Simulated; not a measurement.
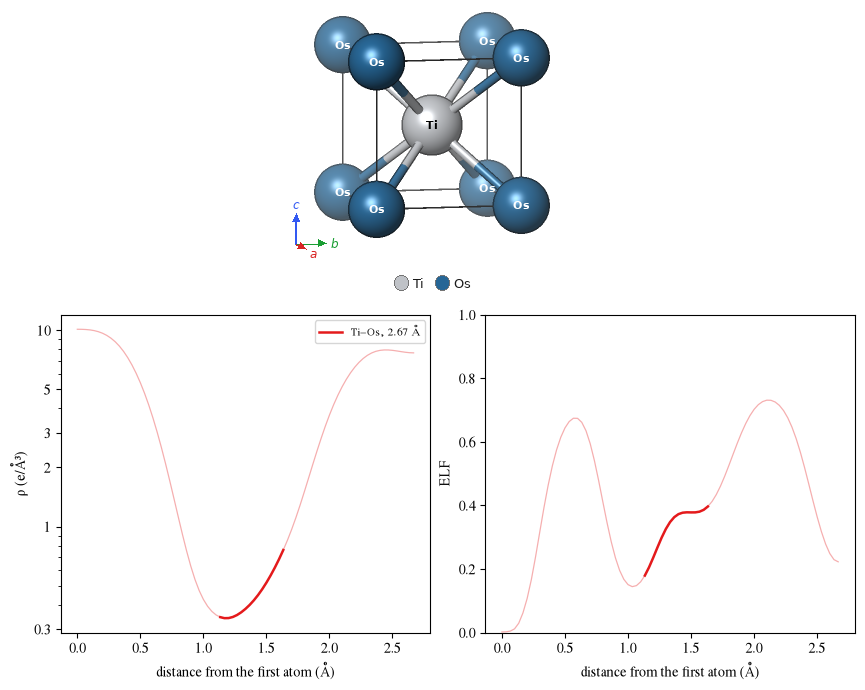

Figure. TiOs. Valence electron density and ELF along straight lines between neighbouring atoms. Thin, pale parts lie inside the atomic spheres. The structure is drawn too.

Space group Pm-3m; computed without spin polarisation.

These are results of an electronic-structure code, DFT r2SCAN, scalar-relativistic, plane waves, PAW, not measurements.

Core electrons are frozen (PAW), and the valence fields are smoothed inside the atomic spheres.

Question: What can be read from the curves?

Answer: Ti–Os (2.67 Å): ρ at the midpoint is about 0.38 e/Å³, with its minimum of 0.34 e/Å³ about 1.2 Å from Ti; the ELF is about 0.35 at the midpoint.

Timing: the r2SCAN cell relaxation behind this (2 atoms in its input) took 33 s on one thread of Arm Neoverse V1, with a peak memory of 0.44 GiB. The host was shared, so the time is rough. The program was a development build.
